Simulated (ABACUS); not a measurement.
**A series of single points on InP**

System: InP (P6₃mc, 4 atoms in the cell).
Method: Kohn-Sham DFT of a periodic cell, PBEsol, PseudoDojo NC SR 0.4.1 PBEsol standard, no spin polarisation (ABACUS 3.10.1).

The 7 runs differ only in the geometry, by an even scaling of the cell at fixed fractional positions. The structure derives from a Materials Project entry.

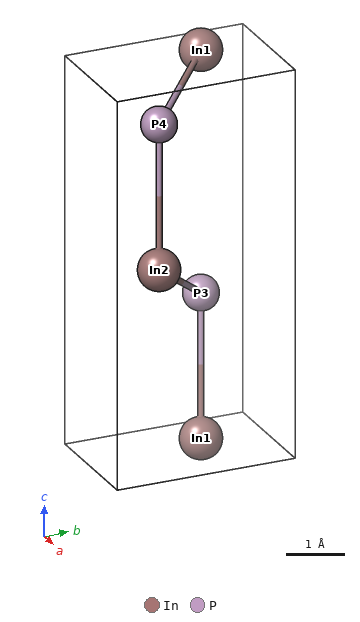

Figure 1. The structure of run 4 (ball-and-stick view of the cell of the calculation, seen slightly off an axis; atoms are numbered from 1 in the order of the input). An atom can appear more than once, as a periodic image.

### Input file of run 4
```
INPUT_PARAMETERS
suffix              InP
calculation         scf
basis_type          pw
pseudo_dir          ./
symmetry            1
dft_functional      pbesol
ecutwfc             71
pseudo_rcut         7
nspin               1
nbands              22
ks_solver           dav
smearing_method     fd
smearing_sigma      0.00367493
scf_thr             1e-08
scf_nmax            100
mixing_type         broyden
mixing_beta         0.7
cal_force           1
cal_stress          1
kpar                4
```

### File STRU of run 4
```
ATOMIC_SPECIES
In 114.8180 In.upf
P 30.9738 P.upf

LATTICE_CONSTANT
1.8897261246

LATTICE_VECTORS
4.1681106533 0.0000000000 0.0000000000
-2.0840553266 3.6096897115 0.0000000000
0.0000000000 0.0000000000 6.8399900700

ATOMIC_POSITIONS
Direct

In
0.0
2
0.3333333333 0.6666666667 0.0001962500 1 1 1
0.6666666667 0.3333333333 0.5001962500 1 1 1

P
0.0
2
0.3333333333 0.6666666667 0.3748047500 1 1 1
0.6666666667 0.3333333333 0.8748047500 1 1 1
```

### File KPT of run 4
```
K_POINTS
0
Gamma
7 7 4 0 0 0
```

Command:
```bash
OMP_NUM_THREADS=1 mpirun -np 4 abacus > log
```

Lattice vectors (Å) and fractional positions of run 4:
```
   4.168111    0.000000    0.000000
  -2.084055    3.609690    0.000000
   0.000000    0.000000    6.839990
In  0.333333  0.666667  0.000196
In  0.666667  0.333333  0.500196
P   0.333333  0.666667  0.374805
P   0.666667  0.333333  0.874805
```

Run 6 differs from it as follows:
```diff
-4.1681106533 0.0000000000 0.0000000000
--2.0840553266 3.6096897115 0.0000000000
-0.0000000000 0.0000000000 6.8399900700
+4.2229605046 0.0000000000 0.0000000000
+-2.1114802522 3.6571910761 0.0000000000
+0.0000000000 0.0000000000 6.9300002615
```

### Results, with one run withheld

```tsv
run	volume per atom (Å³)	free energy per atom, from the lowest run given (meV)	pressure (GPa)	gap on the mesh (eV)
1	24.184	13.24	3.69	0.90
2	24.699	4.09	2.03	0.78
3	25.213	0.00	0.54	0.67
4	25.728	0.44	−0.79	0.55
5	26.242	4.90	−1.98	0.44
6	26.757	?	?	?
7	27.272	24.22	−3.96	0.23
```

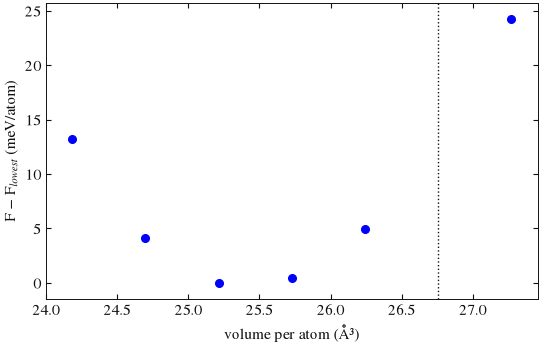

Figure 2. Free energy per atom of the runs given; the dotted line marks run 6.

What should run 6 give?

A cubic polynomial in V^(−2/3) (the Birch–Murnaghan form), fitted to the 6 runs given, misses them by at most 0.01 meV per atom. With x = V^(−2/3) − 0.11536 Å⁻², it reads F = −0.2432 − 567.6 x + 8.82e+05 x² + 2.5798e+06 x³ (meV per atom). At run 6 it gives 12.96 meV per atom, and the run itself gives 12.97. The slope of the fit gives a pressure −dF/dV of −3.02 GPa there, and the run prints −3.03 GPa. The fit has its minimum at 25.416 Å³ per atom, where V d²F/dV² gives 66.3 GPa. Cell shape and fractional positions are held, so this is the stiffness under even scaling; the relaxed bulk modulus wasn't computed. The gap on the mesh goes, without turning, from 0.90 eV in run 1 to 0.23 eV in run 7; run 6 has 0.34 eV. These are gaps of this functional on this mesh, which can miss the band edges; they aren't the measured gap.

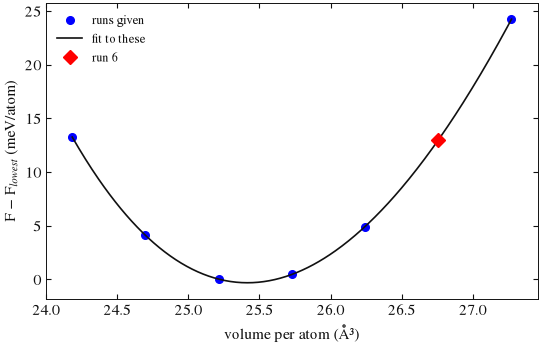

Figure 3. The fit and the withheld run.

### Some lines of the output (run 6)
```
[...]
                          Volume (Bohr^3) = 722.262
                             Volume (A^3) = 107.028
 E_Fermi        0.4437323641         6.0372885392
 E_Fermi        0.4845812700         6.5930664162
 E_Fermi        0.4764457860         6.4823774771
 E_Fermi        0.4785524572         6.5110402094
 E_Fermi        0.4787870540         6.5142320637
 E_Fermi        0.4789922052         6.5170232884
 E_KS(sigma->0) -292.9300003686      -3985.5171201548
 E_Fermi        0.4790177618         6.5173710034
 final etot is -3985.5172424 eV
 EFERMI = 6.5173710034 eV
 TOTAL-PRESSURE: -30.289613 KBAR
 !FINAL_ETOT_IS -3985.5172423948442884 eV
```

Run times: 7 timed runs behind this (PBEsol equation of state; inputs of 4 atoms) took 12 to 16 s of wall time each (median 14 s), on 4 MPI ranks of Intel Xeon Platinum 8488C (Sapphire Rapids). The hosts were shared with other jobs, which can slow a run.
